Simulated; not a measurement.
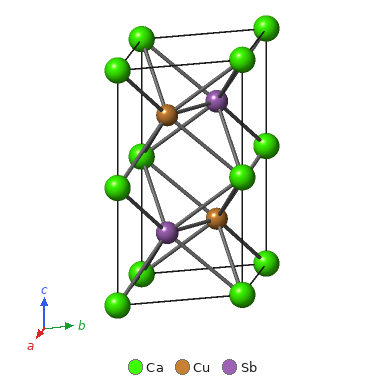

System: CaCuSb, space group P6_3/mmc (No. 194). The picture shows the conventional cell.

Structure:
```
Ca Cu Sb
1.0
     4.45100    0.00000    0.00000
    -2.22550    3.85468    0.00000
     0.00000    0.00000    8.14600
Ca Cu Sb
2 2 2
Direct
  0.00000 0.00000 0.00000
  0.00000 0.00000 0.50000
  0.33333 0.66667 0.25000
  0.66667 0.33333 0.75000
  0.33333 0.66667 0.75000
  0.66667 0.33333 0.25000
```

Calculation: volume and cell lengths of one structure relaxed by several density functionals; plane waves with PAW datasets, Γ-centred k mesh. All runs: no spin polarisation.

- occupations: Gaussian
- smearing width: 0.1 eV

The space group named is that of the starting cell.

Describe the result: the volume by functional. The cases: PBEsol; PBE; PBE+D3(BJ).

PBE+D3(BJ) gives 22.30 Å³/atom, PBEsol 22.53 Å³/atom and PBE 23.74 Å³/atom.

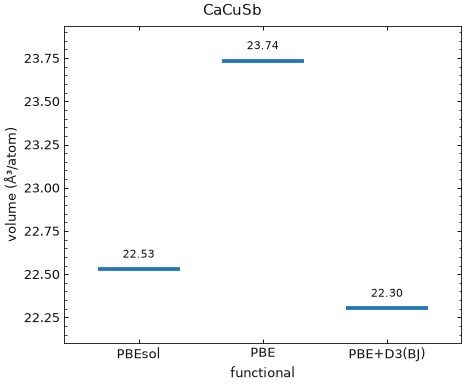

Wall-clock times with 6 atoms in the input, where recorded: PBE cell relaxation, 97 s; PBEsol cell relaxation, 2.1 min; PBE+D3(BJ) cell relaxation, 2.1 min. They ran on one thread of Arm Neoverse V2. This isn't a like-for-like benchmark. The hosts were shared, so the times are rough. The program was a development build.
